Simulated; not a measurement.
The input:

```
crystal:
  lattice:
    - [-1.4776213417, 1.4776213417, 4.3253111869]
    - [1.4776213417, -1.4776213417, 4.3253111869]
    - [1.4776213417, 1.4776213417, -4.3253111869]
  atoms:
    - { symbol: Al, position: [0.0, 0.0, 0.0] }
    - { symbol: Cr, position: [0.3154958561, 0.3154958561, 0.0] }
    - { symbol: Cr, position: [0.6845041439, 0.6845041439, 0.0] }
basis:
  ecutwfc: 420
kpoints:
  mp_grid: { grid: [20, 20, 20] }
  band_path:
    path:
      - [[0.0, 0.0, 0.0], [0.0, 0.0, 0.5], [0.25, 0.25, 0.25], [0.0, 0.5, 0.0], [0.0, 0.0, 0.0], [0.5, 0.5, -0.5], [0.27917639, 0.72082361, -0.27917639]]
      - [[-0.27917639, 0.27917639, 0.27917639], [0.0, 0.0, 0.0]]
      - [[0.0, 0.0, 0.5], [-0.05835279, 0.05835279, 0.5]]
      - [[0.5, 0.5, -0.05835279], [0.5, 0.5, -0.5]]
    npoints: 14
hamiltonian:
  xc: pbe
scf:
  occupations: { method: gaussian, width: 0.1 }
output:
  forces: true
  stress: true
  eigenvalues: true
  populations: true
  dos: { projected: true, de: 0.02, nscf_kmesh: { grid: [30, 30, 30] } }
  bader: true
```

Predict the main features of the band structure and density of states. The path is Γ–X–P–N–Γ–M–S|S0–Γ|X–R|G–M.

A metal: 1 band crosses the Fermi level along this path. At X the nearest levels lie 0.42 eV below and 1.19 eV above the Fermi level. The density of states at the Fermi level isn't well fixed here: it changes fast, and within 0.3 eV it runs from 1.5 to 3.3 per eV and cell. By projected weight, the states within 0.3 eV of the Fermi level are Cr almost alone.

The run has no spin polarisation, so a magnetic state may lie lower.

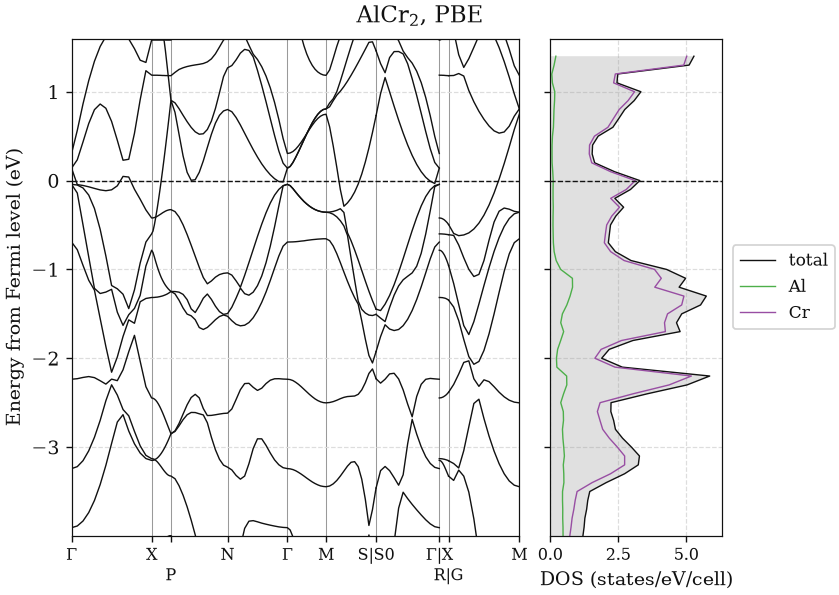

Band structure and density of states. Energies are counted from the Fermi level. The partial curves are projected on Löwdin-orthogonalised atomic shells.

Run time: a run of the PBE single point behind this (3 atoms in its input) needed 1.8 min on one thread of Arm Neoverse V2, with a peak memory of 1.2 GiB. Launch command: `dft run input.yaml --threads 1 --pin off --max-ram 2560MiB --backend cpu --events-out ev --progress --plain --runs-dir out`. The host was shared, and the program was a development build.
